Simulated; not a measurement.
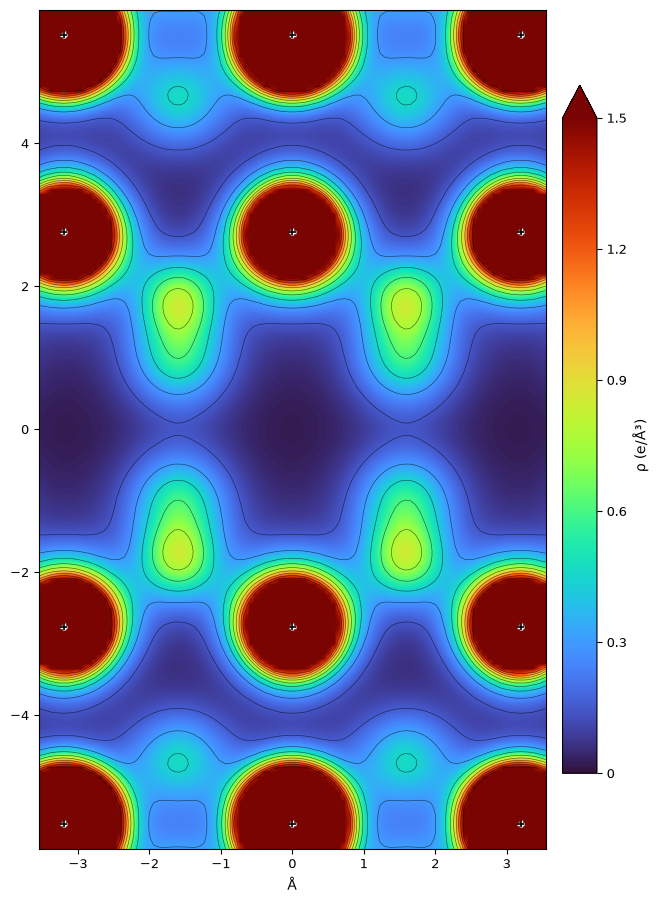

The valence electron density on a plane through atoms (crosses mark nuclei in the plane).

Method: DFT PBE, scalar-relativistic, plane waves, PAW.

Candidates:
A. AlP, a = 5.51 Å, b = 5.51 Å, c = 5.51 Å, α = 90.00°, β = 90.00°, γ = 90.00°. Space group F-43m.
B. Ga$_{2}$AsP (slab), a = 3.98 Å, b = 3.98 Å, c = 25.51 Å, α = 90.00°, β = 90.00°, γ = 120.00°. Not relaxed (largest force component 0.6 eV/Å).
C. ZrO$_{2}$, a = 3.20 Å, b = 3.20 Å, c = 11.04 Å, α = 90.00°, β = 90.00°, γ = 120.00°. Space group R-3m; not relaxed (largest force 0.6 eV/Å); computed pressure about 31 GPa in this cell.

**Which candidate gave the map?**

Candidate C: ZrO$_{2}$ on the (100) plane of the conventional cell, which holds Zr and O. Zr–Zr (3.20 Å): ρ is about 0.24 e/Å³ halfway.

Time and hardware: 3 timed runs behind this (inputs of 2 to 8 atoms) took 1 to 67 s of wall time each, on one thread of various AMD EPYC, Arm Neoverse and Intel Xeon processors. The hosts were shared with other jobs. The program was a development build.
